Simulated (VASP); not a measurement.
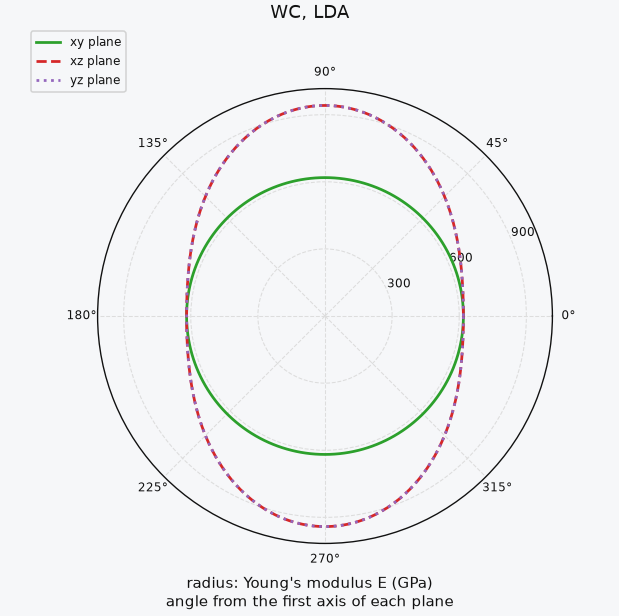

The plot gives the computed Young's modulus as a function of direction in the xy, xz and yz planes for WC, space group P-6m2 (No. 187).

The given structure:
```
CELL_PARAMETERS angstrom
2.89074 0.00000 0.00000
-1.44537 2.50346 0.00000
0.00000 0.00000 2.81914
ATOMIC_POSITIONS crystal
W 0.00000 0.00000 0.00000
C 0.66667 0.33333 0.50000
```

Method: plane-wave DFT, no spin polarisation; elastic constants in Voigt order on the axes of the given cell (VASP 6.6.1). Level: LDA.

- k mesh: 7×7×7
- occupations: Fermi–Dirac
- smearing width: 0.05 eV
- potentials: VASP PAW LDA potentials, recommended
- wave cutoff: 600 eV
- read at: relaxed cell

The cell shown is the relaxed one, at which the result was read.

How anisotropic is Young's modulus?

Answer. Over all directions E runs from 619 to 941 GPa, a ratio of 1.52.

What is E along the Cartesian axes and along their diagonal?

Answer. E is 619 GPa along x, 619 GPa along y and 941 GPa along z, and 706 GPa along the body diagonal x + y + z.

The LDA elastic-constant run behind this (2 atoms in its input) needed 5.3 min (wall time) on one MPI rank of Intel Xeon Platinum 8375C (Ice Lake). Launch command: `mpirun -np 1 vasp_std > vasp.out`. The host was shared with other jobs, which can slow a run.
